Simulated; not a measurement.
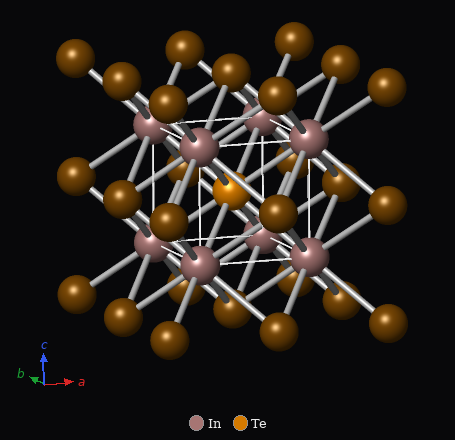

A ball-and-stick rendering, viewed slightly off an axis. The wireframe shows the unit cell. Every bond is drawn to its end, so some atoms lie outside the box, in fainter colours.

Size of the cell: a = 3.50 Å, b = 3.54 Å, c = 3.56 Å, α = 89.06°, β = 90.44°, γ = 90.40°.

Question: Count the atoms and give the formula.

Answer: InTe. The cell holds 1 In, 1 Te, counting shared atoms by their share.

Question: What is the coordination of In?

Answer: Each In has eight Te in a distorted cubic arrangement at about 3.0 to 3.1 Å.

Question: How many neighbours does Te have, and of what kind?

Answer: Each Te has eight In in a distorted cubic arrangement at about 3.0 to 3.1 Å.

Question: Is the bonded network molecular, chain-like, layered or three-dimensional?

Answer: The bonds build a three-dimensional framework.

Question: Which symmetric structure lies closest to this one?

Answer: It is a distorted form of a primitive cubic structure, space group Pm-3m (No. 221) within 0.25 Å: caesium chloride (CsCl, B2) type.

The structure was taken from a structure as deposited in the Crystallography Open Database. The cell was then strained or its atoms displaced on purpose. A calculation with the program used it as input.

At this level of theory the cell isn't at rest (compressed, at 17 GPa), so its distances can differ from those at equilibrium, the more so the softer the solid.

The PBEsol single point behind this (2 atoms in its input) took 18 s (wall time) on one thread (processor not recorded). The command was `dft run input.yaml --threads 1 --pin off --max-ram 1331MiB --backend cpu --events-out ev --progress --plain --runs-dir out`. The program was a development build.
